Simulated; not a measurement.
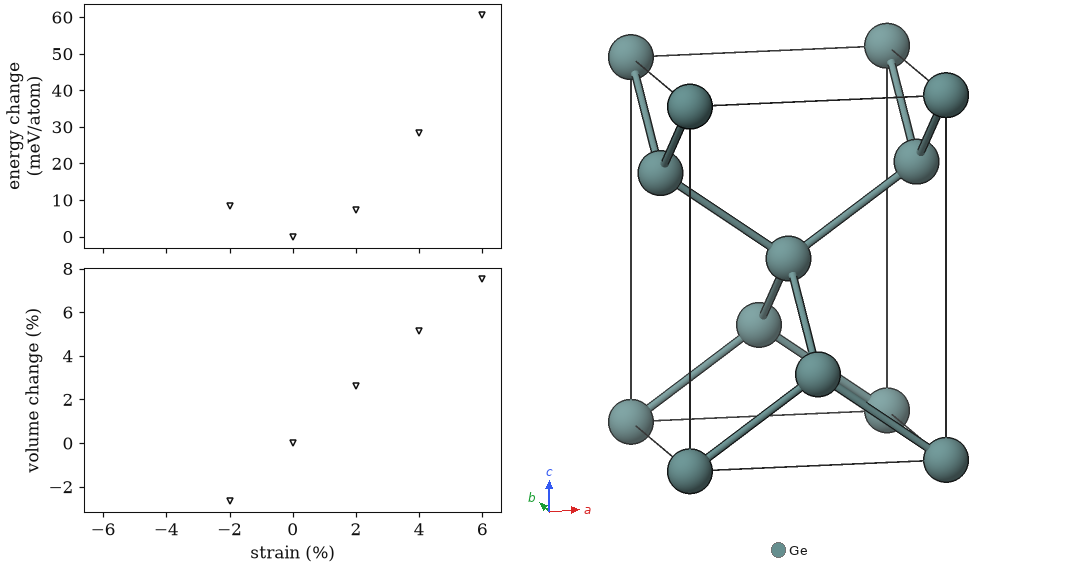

Plotted: energy change and volume change against strain for Ge, space group Fd-3m (No. 227). The cell is drawn beside the plot.

Cell as given: a = 4.013 Å, b = 4.013 Å, c = 5.675 Å, α = 90.00°, β = 90.00°, γ = 90.00°; 4 atoms.

Computed with an electronic-structure code: energy, stress and cell of a relaxed crystal along a series of strains, atoms and what the cell freedom names relaxed within the symmetry; plane waves with PAW datasets, Γ-centred k mesh; energies extrapolated to zero smearing. Level: r2SCAN, no spin polarisation.

- wave cutoff: 500 eV
- k mesh: 10×10×6
- occupations: Gaussian
- smearing width: 0.02 eV
- strain kind: biaxial in the ab plane
- cell freedom: length and tilt of c free

The points at strain −6 % and −4 % are left out of the plot. What values does the calculation give there?

| strain (%) | energy change (meV/atom) | volume change (%) |
| --- | --- | --- |
| −6 | 83.23 | −7.96 |
| −4 | 35.36 | −5.30 |

Keep in mind: a crossing between the sampled k points may be missed; the gap is small or closes, and spin-orbit coupling could change it; narrow smearing for a metal.

Wall-clock times with 4 atoms in the input: r2SCAN single point, 22 s; r2SCAN cell relaxation (6 runs), 95 s to 2 min each. They ran on one thread of Intel Xeon Platinum 8375C (Ice Lake). The times give a sense of scale, and aren't a controlled comparison. The hosts were shared, so the times are rough. The program was a development build.
